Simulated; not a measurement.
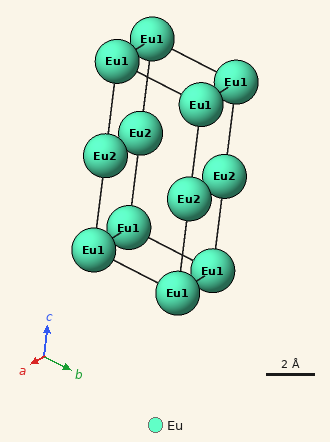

Figure 1. The structure as given in the input (spheres-only view of the cell of the calculation, seen slightly off an axis; atoms are numbered from 1 in the order of the input).

# Single-point calculation of Eu

The run: single-point calculation of Eu (Im-3m, 2 atoms in the cell). Method and program: DFT, r2SCAN, plane waves, PAW, spin-polarised.

The structure derives from an entry of the Crystallography Open Database. Some settings of this run were made unusual or wrong on purpose. Figures and captions count atoms from 1; the log counts them from 0 in places.

## Log
```
Warning: where an SCF of this run starts from atoms to list the orders of its open shells, Eu (sites 0, 1, from 0) starts with 6.32 μB on its 4f shell and 0.68 μB on its 5d shell, in the place of the 7.30 μB that the deck gives it: its open shells can hold no more by Hund's first rule. To start from spheres of the given moment, type scf.initial_density.shell_occupations: []
band count auto-derived: 48 (N_el = 34.0; filled up to band 17; 30 by the electrons, moments and atoms)
Engine: dft, x86_64-unknown-linux-gnu
Pseudopotentials: kind: paw
Pseudopotential: Eu, paw, valence charge 17, recommended cutoff 500 eV (meta_gga), Eu.paw
Functional definition: r2SCAN
  parameter k0 = 0.174
  parameter k1 = 0.065
  parameter a1 = 4.9479
  exchange = r2scan_x(k0 = k0, k1 = k1, a1 = a1)
  correlation = r2scan_c
Crystal: 2 atoms, lattice volume = 98.556 Å³
Basis set: ecut = 500 eV, 2501 PW (Γ), exchange–correlation on 120×120×240 points (64 copies of the dense FFT grid, shifted against one another)
Bands: 48, of which v1, the nominal top of the filled ones, is band 17 counted from 1 (16 counted from 0)
Symmetry: 16 space group operations
Space group: Im-3m (ITA 229), of the structure as read, at distance tolerance 4.6e-5 Å
Magnetic group: BNS 229.140 (UNI 1642), of the structure as read, at distance tolerance 4.6e-5 Å
k-points: 26 of 108
Non-local potential: Eu, projectors of the file, l = 0: 3, l = 1: 2, l = 2: 2, l = 3: 3
PAW form: soft (Blöchl's): semilocal exchange-correlation on the pseudo side does not see the compensation charge
PAW frozen core: Eu, regenerated for the run's functional (the file was generated under x = pbe(κ = 0.804, μ = 0.2195149727645171), c = pbe(β = 0.06672455060314922))
PAW one-centre angular grid: Eu, 2702 points (default); XC on 160 Gauss nodes
Initial density: superposition of atomic densities (chi_scale 0.1, normalization cell)
Starting moments: Σ|m| = 14.6 μB on 2 of 2 sites
Initial wavefunctions: pseudopotential atomic-orbital guess
Functional: x = r2scan, c = r2scan; τ floored in thin density (d = 2e-4 eV/Å³)
iter 1 solved again at ethr=7.00e-4 eV; its pass at ethr=3.10e-3 eV (dr2=2.38e-1 eV) is discarded
SCF iter   1: F=—  HF=-17566.378534 eV  |F-HF|=—  |Δ(HF+E_count)|=         —  Δρ=1.66e-2 (↑1.66e-2 ↓1.40e-2)  dr2=2.52e-1  dr2_τ=3.88e-3  dr2_m=1.64e-1  M=13.498 μB ∫|m|=13.498 μB  β_m=1.00  ethr=7.00e-4  ⟨swp⟩=2.4  Hψ=15731  notcnv=0
Mixer restart at iter 1: flushing history
preconditioner: auto → Kerker (q_TF=auto, 2.285 Å⁻¹)  [metal: Δε(μ)=0.025 eV  Ē_g=9.473 eV  σ=1.000 eV  W_gap=0.01  n_scr=22 (ndim 8)  ℏωp=15.9 eV  f_vac=0.000  D(μ)=3.94/eV (n_scr^D=30)]
spin=Collinear: Kerker preconditioning applied to the charge; magnetization (m = ρ↑ − ρ↓) channel mixes plain (no charge-response kernel on spin).
SCF iter   2: F=—  HF=-17566.763805 eV  |F-HF|=—  |Δ(HF+E_count)|=   3.85e-1  Δρ=5.34e-3 (↑3.90e-3 ↓5.34e-3)  dr2=3.89e-2  dr2_τ=2.84e-3  dr2_m=1.09e-2  M=13.317 μB ∫|m|=13.317 μB  β_m=1.00  ethr=7.00e-4  ⟨swp⟩=2.0  Hψ=4720  notcnv=0  κ⁻¹=1.0e0(r=1)
SCF iter   3: F=—  HF=-17566.805682 eV  |F-HF|=—  |Δ(HF+E_count)|=   4.19e-2  Δρ=2.38e-3 (↑2.38e-3 ↓2.38e-3)  dr2=1.70e-2  dr2_τ=4.01e-4  dr2_m=2.14e-4  M=13.273 μB ∫|m|=13.273 μB  β_m=1.00  ethr=1.14e-4  ⟨swp⟩=2.0  Hψ=4202  notcnv=0  κ⁻¹=4.9e-2(r=2)
SCF iter   4: F=—  HF=-17566.868421 eV  |F-HF|=—  |Δ(HF+E_count)|=   6.27e-2  Δρ=1.78e-3 (↑1.78e-3 ↓1.66e-3)  dr2=7.31e-3  dr2_τ=1.62e-4  dr2_m=5.68e-4  M=13.262 μB ∫|m|=13.262 μB  β_m=1.00  ethr=5.00e-5  ⟨swp⟩=2.0  Hψ=3301  notcnv=0  κ⁻¹=2.7e-3(r=3)
SCF iter   5: F=—  HF=-17566.920134 eV  |F-HF|=—  |Δ(HF+E_count)|=   5.17e-2  Δρ=1.60e-3 (↑1.60e-3 ↓6.41e-4)  dr2=3.49e-3  dr2_τ=4.19e-5  dr2_m=4.14e-4  M=13.272 μB ∫|m|=13.272 μB  β_m=1.00  ethr=2.15e-5  ⟨swp⟩=2.3  Hψ=4858  notcnv=0  κ⁻¹=7.3e-4(r=4)
SCF iter   6: F=—  HF=-17566.928655 eV  |F-HF|=—  |Δ(HF+E_count)|=   8.52e-3  Δρ=1.45e-3 (↑1.45e-3 ↓5.68e-4)  dr2=2.67e-3  dr2_τ=1.95e-5  dr2_m=2.11e-4  M=13.275 μB ∫|m|=13.275 μB  β_m=1.00  ethr=1.03e-5  ⟨swp⟩=2.0  Hψ=3261  notcnv=0  κ⁻¹=1.2e-4(r=5)
SCF iter   7: F=—  HF=-17566.936684 eV  |F-HF|=—  |Δ(HF+E_count)|=   8.03e-3  Δρ=3.78e-4 (↑3.78e-4 ↓1.51e-4)  dr2=3.23e-4  dr2_τ=3.29e-6  dr2_m=2.01e-5  M=13.282 μB ∫|m|=13.282 μB  β_m=1.00  ethr=7.85e-6  ⟨swp⟩=2.0  Hψ=4257  notcnv=0  κ⁻¹=2.1e-5(r=6)
SCF iter   8: F=—  HF=-17566.936583 eV  |F-HF|=—  |Δ(HF+E_count)|=   1.02e-4  Δρ=1.84e-4 (↑1.84e-4 ↓1.61e-4)  dr2=1.66e-4  dr2_τ=1.96e-6  dr2_m=5.47e-6  M=13.287 μB ∫|m|=13.287 μB  β_m=1.00  ethr=9.49e-7  ⟨swp⟩=2.4  Hψ=4400  notcnv=0  κ⁻¹=1.1e-5(r=7)
SCF iter   9: F=—  HF=-17566.936510 eV  |F-HF|=—  |Δ(HF+E_count)|=   7.22e-5  Δρ=1.23e-4 (↑1.23e-4 ↓1.12e-4)  dr2=4.17e-5  dr2_τ=4.99e-7  dr2_m=1.28e-6  M=13.288 μB ∫|m|=13.288 μB  β_m=1.00  ethr=4.89e-7  ⟨swp⟩=2.4  Hψ=4266  notcnv=0  κ⁻¹=1.1e-5(r=8)
SCF iter  10: F=—  HF=-17566.936645 eV  |F-HF|=—  |Δ(HF+E_count)|=   1.34e-4  Δρ=4.63e-5 (↑4.63e-5 ↓3.88e-5)  dr2=4.26e-6  dr2_τ=3.31e-7  dr2_m=2.09e-7  M=13.286 μB ∫|m|=13.286 μB  β_m=1.00  ethr=1.23e-7  ⟨swp⟩=2.0  Hψ=4522  notcnv=0  κ⁻¹=1.8e-5(r=8)
SCF iter  11: F=—  HF=-17566.936659 eV  |F-HF|=—  |Δ(HF+E_count)|=   1.46e-5  Δρ=2.49e-5 (↑2.49e-5 ↓1.60e-5)  dr2=1.05e-6  dr2_τ=5.13e-8  dr2_m=5.35e-8  M=13.286 μB ∫|m|=13.286 μB  β_m=1.00  ethr=1.25e-8  ⟨swp⟩=2.1  Hψ=4470  notcnv=0  κ⁻¹=3.7e-5(r=8)
SCF iter  12: F=—  HF=-17566.936667 eV  |F-HF|=—  |Δ(HF+E_count)|=   7.72e-6  Δρ=5.32e-6 (↑5.32e-6 ↓3.76e-6)  dr2=2.56e-8  dr2_τ=1.21e-9  dr2_m=1.18e-8  M=13.286 μB ∫|m|=13.286 μB  β_m=1.00  ethr=3.08e-9  ⟨swp⟩=2.1  Hψ=4366  notcnv=0  κ⁻¹=1.1e-5(r=8)
SCF iter  13: F=—  HF=-17566.936667 eV  |F-HF|=—  |Δ(HF+E_count)|=   1.78e-7  Δρ=9.32e-6 (↑9.32e-6 ↓2.71e-6)  dr2=1.00e-7  dr2_τ=1.10e-9  dr2_m=1.14e-8  M=13.286 μB ∫|m|=13.286 μB  β_m=1.00  ethr=7.53e-11  ⟨swp⟩=2.8  Hψ=4787  notcnv=0  κ⁻¹=2.1e-6(r=8)
SCF iter  14: F=—  HF=-17566.936666 eV  |F-HF|=—  |Δ(HF+E_count)|=   2.44e-7  Δρ=1.69e-6 (↑1.53e-6 ↓1.69e-6)  dr2=4.27e-9  dr2_τ=5.43e-10  dr2_m=4.80e-10  M=13.286 μB ∫|m|=13.286 μB  β_m=1.00  ethr=7.53e-11  ⟨swp⟩=2.5  Hψ=4697  notcnv=0  κ⁻¹=1.9e-7(r=8)
SCF iter  15: F=-17566.936666 eV  HF=-17566.936666 eV  |F-HF|=2.30e-8  |Δ(HF+E_count)|=   3.53e-8  Δρ=1.87e-6 (↑1.80e-6 ↓1.87e-6)  dr2=8.81e-9  dr2_τ=5.14e-11  dr2_m=5.57e-11  M=13.286 μB ∫|m|=13.286 μB  ethr=1.26e-11  ⟨swp⟩=4.5  Hψ=10368  notcnv=0
SCF 1 converged in 15 iterations: F = -17566.936666 eV  dr2 = 8.81e-9
  greatest PAW one-centre occupation: 0.995 electrons in one spin orbital (limit 2), on the Eu atom at site 1 (counted from 0), in its partial waves of l = 0
```

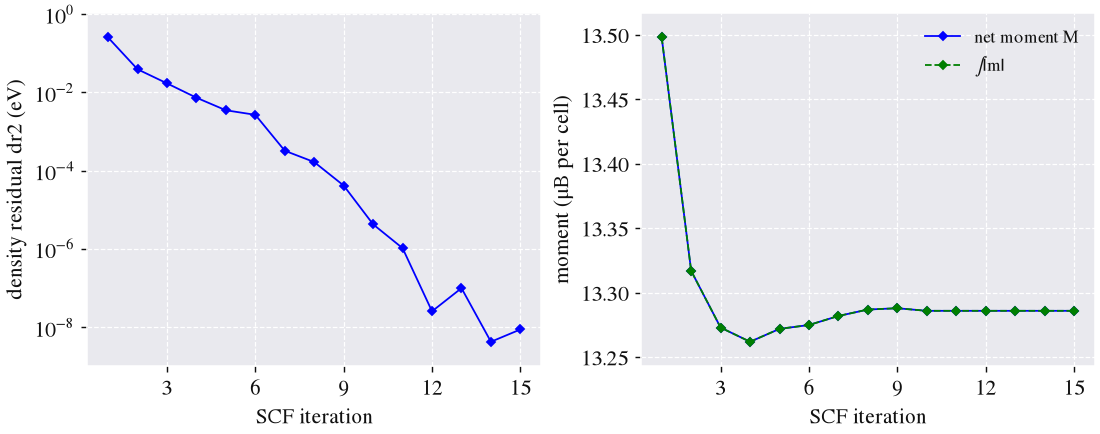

Figure 2. Convergence of the self-consistent field: density residual dr2 and magnetic moment against the SCF iteration. The residual falls unevenly and jumps up by a factor of two or more 2 times on the way down. The net moment goes from 13.5 to 13.3 μB per cell.

```
this state was not tested for a lower state beside it, because the mixer in use, unlike msr1, does not test its closes by its own steps (another_mixer; see scf.mixing.algorithm and scf.lower_state_search)
SCF converged after 15 iterations
Magnetization: 13.2862 μB (23.6431 up, 10.3569 down)
Absolute magnetization: 13.2862 μB (∫|ρ↑−ρ↓|)
Spin contamination: 0.4721 ħ² per cell (⟨S²⟩ above its minimum at these occupations)
Per-site moments (μB) at R_I (Å): [(6.455997808648821, 1.6501175828015338), (6.455997808648821, 1.6501175828015338)]
Free energy (F): -17566.936666 eV
Harris-Foulkes:  -17566.936666 eV  (|F-HF|=2.30e-8)
Internal energy: -17553.458670 eV  (E = F + TS)
E sigma→0 (E₀):  -17560.197668 eV
Entropy (-TS):   -13.477997 eV (-6738.998 meV/atom)
Fermi energy:    7.279008 eV
--- Per-component energies (eV) ---
  E_band       = -196.988917
  E_kinetic    = 714.113840
  E_local      = -4536.834847  (includes V_loc(G=0)·N_el)
  E_nonlocal   = 904.446496
  E_hartree    = 1777.812166
  E_xc         = -344.746546
  E_vxc        = -455.741244  (∫ρ·V_xc dr)
  E_paw        = -12790.129611  (= ΣΔE_a)
  E_vpaw       = -405.711800  (= ΣTr[D̂ρ^β])
  E_aug_tail   = 0.000000  (compensation charges beyond the density's cutoff)
  E_vtau       = 27.106642  (kinetic-family band-sum trace: ∫τ·v_τ [+ j·A + Jᵃ·Aᵃ] dr)
  E_ewald      = -3278.681656
  E_core_change = 0.561487  (= ΣΔE_core)
  E_smearing   = -13.477997  (= −TS)
  E_closure    = -0.000000  (closes the sum)
  Σ components = -17566.936666   (vs F -17566.936666, Δ=0.00e0)
--- Forces (eV/Å), atoms counted from 1 ---
  atom   1  Eu     0.00000000     0.00000000    -0.00000000
  atom   2  Eu     0.00000000     0.00000000    -0.00000000
  max |Σ_I F_I| component: 2.60e-29 eV/Å
--- Stress (GPa, compression-positive) ---
       -1.029239      -0.000000       0.000000
       -0.000000      -1.029239       0.000000
        0.000000       0.000000      -1.029239
  P = ⅓ Tr σ = -1.0292 GPa (-10.292 kbar)
--- Band table (eV; the first three rows and the last of 52) ---
  k-point 0 ↑: bands = ["-36.6419", "-36.6257", "-14.7393", "-14.5790", "-14.4983", "-14.4983", "-14.4983", "-14.4981", "3.2130", "5.0053", "5.0053", "5.0053", "5.0108", "5.0301", "5.0307", "5.0731", "5.0802", "5.0866", "5.0903", "5.0903", "5.0903", "5.1007", "5.1184", "5.9419", "7.8225", "7.9983", "9.1986", "9.1986", "9.1986", "10.6186", "10.7694", "10.7694", "11.2059", "12.4245", "13.6355", "14.6643", "16.3489", "16.7359", "16.7359", "16.7359", "20.6689", "21.4113", "21.5550", "21.8719", "21.8719", "22.3359", "22.3359", "22.3359"]
  k-point 1 ↑: bands = ["-36.6378", "-36.6298", "-14.6806", "-14.5601", "-14.5590", "-14.5186", "-14.4982", "-14.4981", "3.7596", "5.0108", "5.0138", "5.0160", "5.0201", "5.0336", "5.0459", "5.0538", "5.0580", "5.0769", "5.0807", "5.0827", "5.0849", "5.1004", "5.1039", "5.1040", "8.0677", "8.2523", "8.8413", "8.9089", "9.7430", "10.4470", "10.6103", "10.7922", "10.9894", "11.1909", "15.0134", "15.5695", "16.9330", "17.3670", "17.7227", "18.1755", "19.5688", "19.7114", "19.9879", "20.5684", "20.9042", "21.0243", "21.9624", "22.9620"]
  k-point 2 ↑: bands = ["-36.6378", "-36.6257", "-14.7090", "-14.5915", "-14.5601", "-14.5186", "-14.5172", "-14.4982", "3.7596", "5.0108", "5.0160", "5.0201", "5.0212", "5.0256", "5.0364", "5.0678", "5.0764", "5.0769", "5.0798", "5.0807", "5.0849", "5.0882", "5.1040", "6.0983", "7.6627", "8.0055", "8.8413", "8.9089", "9.7430", "10.4470", "10.5401", "10.7922", "11.1552", "12.3745", "13.4811", "15.3995", "16.3355", "16.9330", "17.3670", "17.7227", "19.5688", "19.7114", "19.8203", "21.0243", "21.0304", "22.2839", "22.9620", "24.0653"]
  k-point 25 ↓: bands = ["-33.2488", "-33.2402", "-12.3058", "-12.2579", "-12.2045", "-12.1804", "-12.1453", "-12.0711", "7.2335", "7.5957", "7.6103", "8.1885", "9.4871", "10.1593", "10.2179", "10.4917", "10.8130", "10.8694", "10.8982", "10.9085", "11.0627", "11.0801", "11.0976", "11.1062", "11.1171", "11.1237", "11.1633", "11.4235", "11.5536", "11.5978", "12.8412", "13.1225", "13.5832", "13.8255", "14.5186", "14.9431", "15.2951", "16.8839", "17.2804", "18.2615", "20.3922", "20.5049", "20.6407", "23.0845", "23.4656", "23.5362", "23.9033", "25.1907"]
```

The run was set up as follows.

## The input
```yaml
crystal:
  lattice:
    - [-2.30956565, 2.30956565, 2.30956565]
    - [2.30956565, -2.30956565, 2.30956565]
    - [4.6191313, 4.6191313, -4.6191313]
  atoms:
    - { symbol: Eu, position: [0.0, 0.0, 0.0], spin: 7.3 }
    - { symbol: Eu, position: [0.0, 0.0, 0.5], spin: 7.3 }
kpoints:
  mp_grid: { grid: [6, 6, 3], shift: [0, 0, 0] }
magnetization:
  spin_polarized: true
scf:
  occupations: { method: fermi_dirac, width: 1.0 }
  max_iter: 50
hamiltonian:
  pseudopotentials: { kind: paw }
  xc: r2scan
basis:
  ecutwfc: 500
output:
  forces: true
  stress: true
  eigenvalues: true
```

Run as:
```bash
dft run input.yaml --threads 1 --pin off --max-ram 2560MiB --backend cpu --events-out ev --progress --plain --runs-dir out
```

## What the run reported

| quantity | value |
| --- | --- |
| outcome | converged |
| space group (tolerance 0.01 Å) | Im-3m (229) |
| electrons treated | 34 |
| free energy | −17566.9367 eV |
| Fermi energy | 7.279 eV |
| net moment of the cell | 13.29 μB |
| integrated absolute moment | 13.29 μB |
| pressure | −1.03 GPa |
| largest force (length of the vector) | under 0.001 eV/Å |
| hardware | 1 thread of an x86-64 CPU, shared host |
| wall time | 24 s |
| peak memory | 0.77 GiB |

This input holds a deliberate fault: a smearing of electronvolts (`scf.occupations`). So wide a smearing fills empty bands and washes out gaps and moments. The program still converged; that alone doesn't make its numbers results for the intended system. Warnings of the run: no lower state was ruled out.
